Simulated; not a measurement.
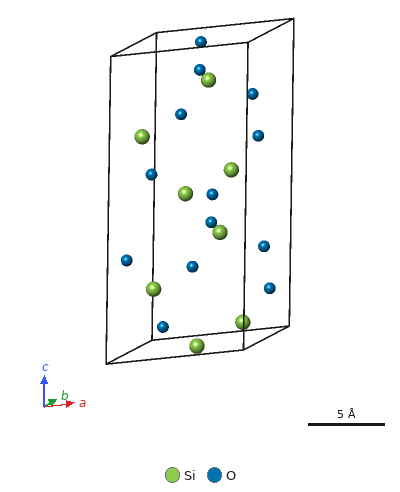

Fig. 1: The input geometry (ball-and-stick view of the cell of the calculation, set on other vectors, seen slightly off an axis). An atom can appear more than once, as a periodic image.

# SiO$_{2}$: single-point calculation

The run: single-point calculation of SiO$_{2}$ (P1, 18 atoms in the cell). Method and program: DFT, PBE, dispersion d3bj, plane waves, PAW.

The structure derives from an entry of the Crystallography Open Database. The run did not end well.

**Input file**
```yaml
crystal:
  lattice:
    - [-9.28853608, 0.0, 0.0]
    - [-4.64426804, -8.04410821, 0.0]
    - [-1.85770722, 0.0, 20.4925203]
  atoms:
    - { symbol: Si, position: [0.3395342888, 1.0, 0.9717333333] }
    - { symbol: Si, position: [0.4395342888, 1.0, 0.4717333333] }
    - { symbol: Si, position: [0.3051057112, 0.5338809555, 0.8050666667] }
    - { symbol: Si, position: [0.4051057112, 0.5338809555, 0.3050666667] }
    - { symbol: Si, position: [-0.02768, 0.4661190445, 0.1384] }
    - { symbol: Si, position: [-0.12768, 0.4661190445, 0.6384] }
    - { symbol: O, position: [-0.0135384788, 0.5898515221, 0.748514169] }
    - { symbol: O, position: [0.0864615212, 0.5898515221, 0.248514169] }
    - { symbol: O, position: [0.2576146224, 0.136164355, 0.0818475023] }
    - { symbol: O, position: [0.1576146224, 0.136164355, 0.5818475023] }
    - { symbol: O, position: [0.406815355, 0.2739841229, 0.9151808356] }
    - { symbol: O, position: [0.506815355, 0.2739841229, 0.4151808356] }
    - { symbol: O, position: [0.8581784788, 0.7260158771, 0.028285831] }
    - { symbol: O, position: [0.7581784788, 0.7260158771, 0.528285831] }
    - { symbol: O, position: [0.5870253776, 0.4101484779, 0.6949524977] }
    - { symbol: O, position: [0.6870253776, 0.4101484779, 0.1949524977] }
    - { symbol: O, position: [0.237824645, 0.863835645, 0.8616191644] }
    - { symbol: O, position: [0.337824645, 0.863835645, 0.3616191644] }
basis:
  ecutwfc: 420
kpoints:
  mp_grid: { grid: [5, 5, 2] }
hamiltonian:
  xc: pbe
  dispersion: d3bj
scf:
  occupations: { method: gaussian, width: 0.05 }
  max_iter: 80
output:
  forces: true
  eigenvalues: true
  stress: true
```

Machine: 2 threads of Intel Xeon @ 2.70GHz, 189 GiB of memory available, shared host.

Launch command:
```bash
dft run input.yaml --threads 2 --pin off --max-ram 5120MiB --backend cpu --events-out ev --progress --plain --runs-dir out
```

**What the program printed**
```
Engine: dft, x86_64-unknown-linux-gnu
Pseudopotentials: kind: paw
Pseudopotential: Si, paw, valence charge 4, recommended cutoff 420 eV (normal), Si.paw
Pseudopotential: O, paw, valence charge 6, recommended cutoff 420 eV (normal), O.paw
Functional definition: PBE
  parameter kappa = 0.804
  parameter beta = 0.06672455060314922
  exchange = pbe_x(kappa = kappa, mu = beta*pi^2/3)
  correlation = pbe_c(beta = beta)
Crystal: 18 atoms, lattice volume = 1531.160 Å³
Basis set: ecut = 420 eV, 29905 PW (Γ), exchange–correlation on 128×128×288 points (8 copies of the dense FFT grid, shifted against one another)
Bands: 66, of which v1, the nominal top of the filled ones, is band 48 counted from 1 (47 counted from 0)
Symmetry: 1 space group operations
Space group: P1 (ITA 1), of the structure as read, at distance tolerance 1.2e-4 Å
k-points: 26 of 50 (time reversal used)
Non-local potential: Si, projectors of the file, l = 0: 2, l = 1: 2, l = 2: 2
Non-local potential: O, projectors of the file, l = 0: 2, l = 1: 2, l = 2: 1
PAW form: soft (Blöchl's): semilocal exchange-correlation on the pseudo side does not see the compensation charge
PAW one-centre angular grid: Si, 110 points (default); XC on 64 Gauss nodes
PAW one-centre angular grid: O, 110 points (default); XC on 64 Gauss nodes
Initial density: superposition of atomic densities (neutral atoms: chi_scale 0, normalization atom), corrected by the library's trained network
Initial wavefunctions: pseudopotential atomic-orbital guess
Functional: x = pbe(κ = 0.804, μ = 0.2195149727645171), c = pbe(β = 0.06672455060314922)
SCF iter   1: F=—  HF=-10546.538562 eV  |F-HF|=—  |Δ(HF+E_count)|=         —  Δρ=7.32e-2  dr2=2.40e2  ethr=1.77e-3  ⟨swp⟩=7.2  Hψ=6613  notcnv=0
preconditioner: auto → LDOS  [metal: Δε(μ)=0.019 eV  Ē_g=2.437 eV  σ=0.050 eV  W_gap=0.20  n_scr=136 (ndim 8)  ℏωp=8.1 eV  f_vac=0.566  D(μ)=93.25/eV (n_scr^D=930)  β→1.0]
SCF iter   2: F=—  HF=-10650.775706 eV  |F-HF|=—  |Δ(HF+E_count)|=    1.04e2  Δρ=1.50e-1  dr2=1.14e3  ethr=1.77e-3  ⟨swp⟩=3.0  Hψ=4550  notcnv=0  defer=208  recentre
SCF iter   3: F=—  HF=-10567.171514 eV  |F-HF|=—  |Δ(HF+E_count)|=    8.36e1  Δρ=1.13e-1  dr2=5.62e2  ethr=1.77e-3  ⟨swp⟩=3.0  Hψ=4744  notcnv=0  defer=280
SCF iter   4: F=—  HF=-10561.460651 eV  |F-HF|=—  |Δ(HF+E_count)|=    5.71e0  Δρ=1.00e-1  dr2=3.61e2  ethr=1.77e-3  ⟨swp⟩=3.0  Hψ=3721  notcnv=0  defer=156
SCF iter   5: F=—  HF=-10553.643662 eV  |F-HF|=—  |Δ(HF+E_count)|=    7.82e0  Δρ=8.22e-2  dr2=3.05e2  ethr=1.77e-3  ⟨swp⟩=2.0  Hψ=3250  notcnv=0  defer=312
SCF iter   6: F=—  HF=-10553.774943 eV  |F-HF|=—  |Δ(HF+E_count)|=   1.31e-1  Δρ=9.81e-2  dr2=3.83e2  ethr=1.77e-3  ⟨swp⟩=3.0  Hψ=3134  notcnv=0  defer=190
```

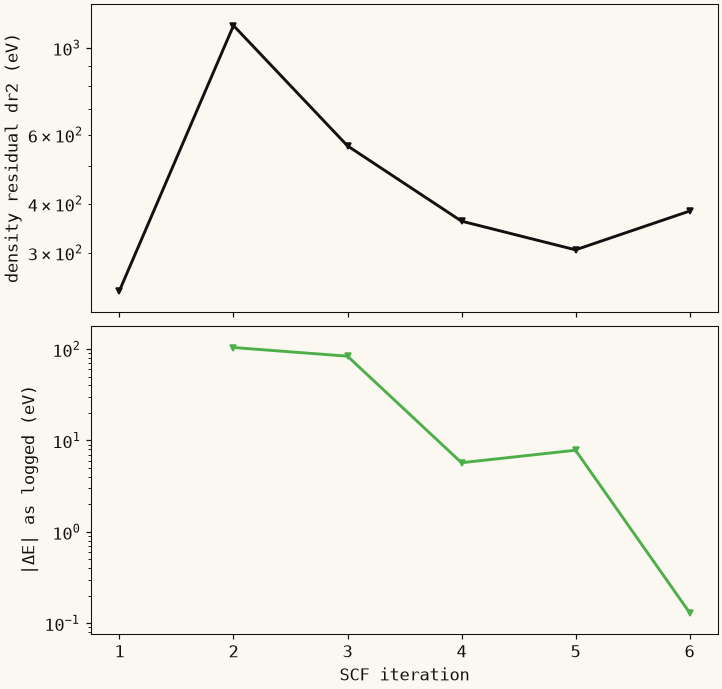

Fig. 2: Convergence of the self-consistent field: density residual dr2 and size of the energy change against the SCF iteration. The run ended after 6 iterations.

**What the run reported**

| quantity | value |
| --- | --- |
| outcome | stopped at the time limit |
| space group (tolerance 0.01 Å) | P1 (1) |
| wall time | 76 s (CPU time 2.5 min) |
| peak memory | 2.5 GiB |

**Diagnosis**

A setting was made wrong on purpose: a lattice typed in bohr (`crystal.lattice`). Numbers in bohr are read as ångström, so the cell is 1.89 times too large and the atoms hardly bond. The run was cut off by its time limit, so the output is incomplete.
